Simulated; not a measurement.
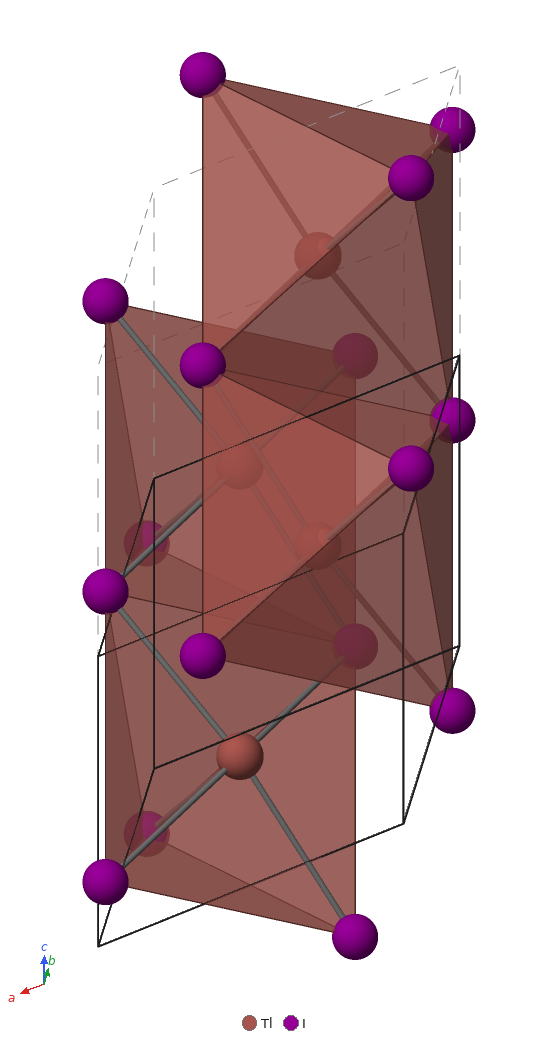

Shown here is a polyhedral view of the crystal, taken from a general direction. Shown are 1×1×2 repeats of the simulation cell, one of them outlined in solid lines. Some neighbours outside the box are added.

The input:
```yaml
crystal:
  lattice:
    - [2.2881200888, -6.4512708423, 0.0]
    - [2.2881200888, 6.4512708423, 0.0]
    - [0.0, 0.0, 5.2394626348]
  atoms:
    - { symbol: Tl, position: [0.6078532921, 0.3921467079, 0.25] }
    - { symbol: Tl, position: [0.3921467079, 0.6078532921, 0.75] }
    - { symbol: I, position: [0.8655257575, 0.1344742425, 0.25] }
    - { symbol: I, position: [0.1344742425, 0.8655257575, 0.75] }
basis:
  ecutwfc: 420
kpoints:
  mp_grid: { grid: [6, 6, 6] }
  band_path:
    path:
      - [[0.0, 0.0, 0.0], [-0.5, 0.5, 0.0], [-0.28144902, 0.71855098, 0.0]]
      - [[0.28144902, 0.28144902, 0.0], [0.0, 0.0, 0.0], [0.0, 0.0, 0.5], [0.28144902, 0.28144902, 0.5]]
      - [[-0.28144902, 0.71855098, 0.5], [-0.5, 0.5, 0.5], [-0.5, 0.5, 0.0]]
      - [[0.0, 0.0, 0.0], [0.0, 0.5, 0.0], [0.0, 0.5, 0.5], [0.0, 0.0, 0.5], [-0.5, 0.5, 0.5]]
    npoints: 14
hamiltonian:
  xc: pbe
  dispersion: d3bj
scf:
  occupations: { method: gaussian, width: 0.02 }
  n_extra_bands: 10
output:
  forces: true
  stress: true
  eigenvalues: true
  populations: true
  dos: { projected: true, de: 0.02, nscf_kmesh: { grid: [9, 9, 9] } }
  bader: true
  write_density: true
  write_potential: true
  elf: true
  volumetric_format: npy
```
Run as:
```sh
dft run input.yaml --threads 1 --pin off --max-ram 2560MiB --backend cpu --events-out ev --progress --plain --runs-dir out
```

Run with an electronic-structure code, DFT PBE+D3(BJ), scalar-relativistic, plane waves, PAW and these settings: 420 eV cutoff, a 6×6×6 grid in reciprocal space, Gaussian smearing of 0.02 eV, no spin polarisation.

What is the electronic character?

A semiconductor at this level, with a gap of 2.01 eV, indirect; the smallest direct gap is 2.03 eV.

Would the cell expand or shrink if it could?

The computed pressure is 0.0 GPa, close to zero.

Its origin is a structure as deposited in the Crystallography Open Database. Earlier steps of the study may have refined or changed the cell and positions. It was run through an electronic-structure code as a DFT input.

Cost: the PBE+D3(BJ) single point behind this (4 atoms in its input) took 98 s of wall time on one thread of Intel Xeon Platinum 8488C (Sapphire Rapids). The host was shared, and the program was a development build.
